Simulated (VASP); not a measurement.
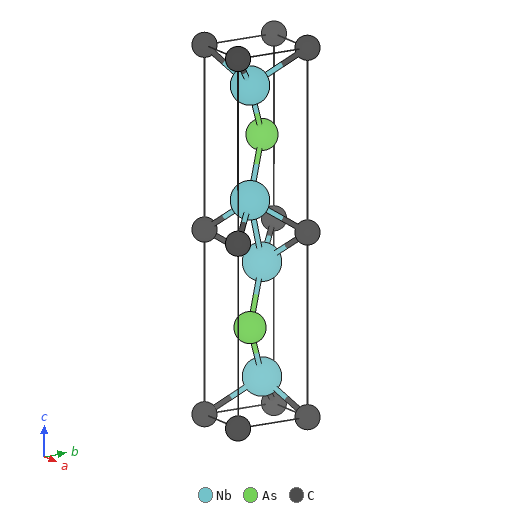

System: Nb₂AsC, space group P6_3/mmc (No. 194). The picture shows the conventional cell.

Input of the run:
```
SYSTEM = Nb2AsC
PREC     = Accurate       ! precision mode
ENCUT    = 520            ! plane-wave cutoff, eV
EDIFF    = 1E-7           ! SCF threshold, eV
ISMEAR   = -1             ! smearing method
SIGMA    = 0.05           ! smearing width, eV
LREAL    = .FALSE.        ! projectors in reciprocal space
LASPH    = .TRUE.         ! aspherical terms in the spheres
NELM     = 80             ! most SCF steps
ALGO     = Normal         ! electronic algorithm
ISIF     = 2              ! what is computed and relaxed
LWAVE    = .FALSE.        ! write WAVECAR
LCHARG   = .FALSE.        ! write CHGCAR
GGA      = PS             ! functional
NBANDS   = 45             ! bands
KPAR     = 2
```

Command:
```bash
cat potpaw_PBE.64/Nb_sv/POTCAR potpaw_PBE.64/As/POTCAR potpaw_PBE.64/C/POTCAR > POTCAR
mpirun -np 2 vasp_std > vasp.out
```

Calculation (VASP 6.6.1): plane-wave DFT, no spin polarisation; energies at scaled volumes of the given cell, shape and fractions fixed, counted from the fit's minimum, third-order Birch-Murnaghan fit. Level: PBEsol.

- k mesh: 9×9×3
- occupations: Fermi–Dirac
- smearing width: 0.05 eV
- potentials: VASP PAW PBE potentials, recommended
- wave cutoff: 520 eV

Describe the result: the energy against volume. The volume takes the values 13.69, 13.98, 14.27, 14.56, 14.85, 15.14, 15.43 Å³/atom.

A third-order Birch–Murnaghan fit gives V0 = 14.04 Å³/atom, B0 = 234 GPa and B′ = 4.3. The energy is 6.87 meV/atom at volume 13.69 Å³/atom and 84.95 meV/atom at 15.43 Å³/atom; the lowest computed point is at volume 13.98 Å³/atom (0.22 meV/atom), in a single well.

```json
{"volume (Å³/atom)": "13.69", "energy (meV/atom)": "6.87"}
{"volume (Å³/atom)": "13.98", "energy (meV/atom)": "0.22"}
{"volume (Å³/atom)": "14.27", "energy (meV/atom)": "2.60"}
{"volume (Å³/atom)": "14.56", "energy (meV/atom)": "13.06"}
{"volume (Å³/atom)": "14.85", "energy (meV/atom)": "30.76"}
{"volume (Å³/atom)": "15.14", "energy (meV/atom)": "54.95"}
{"volume (Å³/atom)": "15.43", "energy (meV/atom)": "84.95"}
```

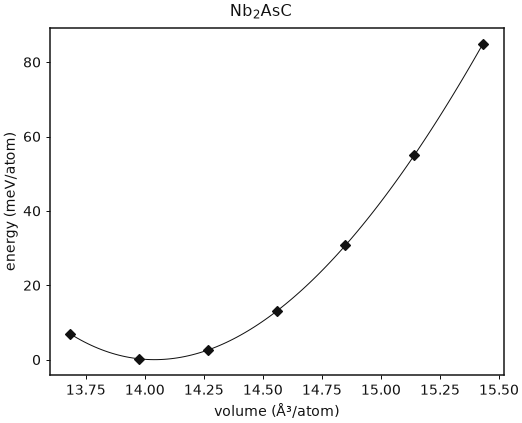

Limits of the calculation: the atomic fractions, and in a volume scan the shape, are frozen while scaling, which makes layered, chain and framework solids too stiff.

Wall-clock times with 8 atoms in the input: PBEsol equation of state (7 runs), 1.8 to 17 min each; PBEsol single point, 2.8 min. They ran on 2 MPI ranks of Intel Xeon Platinum 8375C (Ice Lake). This isn't a like-for-like benchmark. The hosts were shared with other jobs.
